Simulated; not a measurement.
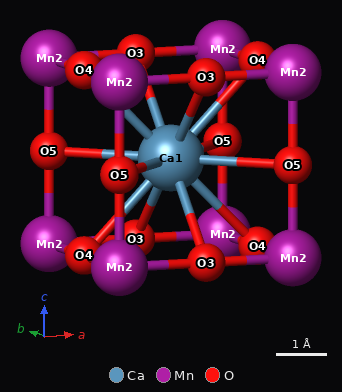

Starting structure of crystalline CaMnO$_{3}$ (built on the database type) (coarse preliminary run). The picture is a ball-and-stick view of the cell of the calculation, seen slightly off an axis.

Case: structure listed in a database for this formula (Pm-3m, No. 221).

Theory: DFT PBE, scalar-relativistic, plane waves, PAW.

Input
```yaml
crystal:
  lattice:
    - [3.801716, 0.0, 0.0]
    - [0.0, 3.801716, 0.0]
    - [0.0, 0.0, 3.801716]
  atoms:
    - { symbol: Ca, position: [0.5, 0.5, 0.5] }
    - { symbol: Mn, position: [0.0, 0.0, 0.0], spin: 2.61 }
    - { symbol: O, position: [0.5, 0.0, 0.0] }
    - { symbol: O, position: [0.0, 0.5, 0.0] }
    - { symbol: O, position: [0.0, 0.0, 0.5] }
basis:
  ecutwfc: 420
kpoints:
  mp_grid: { grid: [4, 4, 4] }
hamiltonian:
  xc: pbe
scf:
  occupations: { method: gaussian, width: 0.1 }
  lower_state_search: "off"
output:
  forces: true
  stress: true
  eigenvalues: true
  populations: true
magnetization:
  spin_polarized: true
relax:
  adjacent_minimum: "off"
  f_tol: 0.04
  max_steps: 70
  cell: { stress_tol: 0.4 }
```

Run as
```bash
dft run input.yaml --threads 1 --pin off --max-ram 2560MiB --backend cpu --events-out ev --progress --plain --runs-dir out
```

Where does the relaxation end?

Answer. No atom moves by more than 0.005 Å relative to the cell. Cell: a = b = c 3.802 → 3.771 Å (−0.8 %). Volume −2.4 %. Some distances before and after: Ca1–O3 2.688 → 2.666 Å, Mn2–O3 1.901 → 1.885 Å. The space group stays Pm-3m (No. 221). Over 2 accepted moves (3 points after the start) the energy falls by 3.7 meV per atom. All forces vanish by symmetry, so only the cell relaxes. The pressure goes from −4.11 to −0.10 GPa. The SCF was repeated once at an unchanged geometry on a basis and grid sized afresh for the cell, which shifted the energy by 0.8 meV per atom at most. Cost: 8.4 s on 1 thread of Arm Neoverse V2 (shared host), peak memory 0.32 GiB.

Step by step:

| step | E − E(0), meV/atom | pressure, GPa | volume, Å³/atom | note |
| --- | --- | --- | --- | --- |
| 0 | 0.00 | -4.11 | 10.989 |  |
| 1 | -3.79 | -1.43 | 10.815 |  |
| 2 | -4.57 | 0.07 | 10.724 |  |
| 3 | -3.73 | -0.10 | 10.724 | same geometry, new basis |

Limits of the set-up: the k-point mesh may be coarse for a cell with partly filled bands.
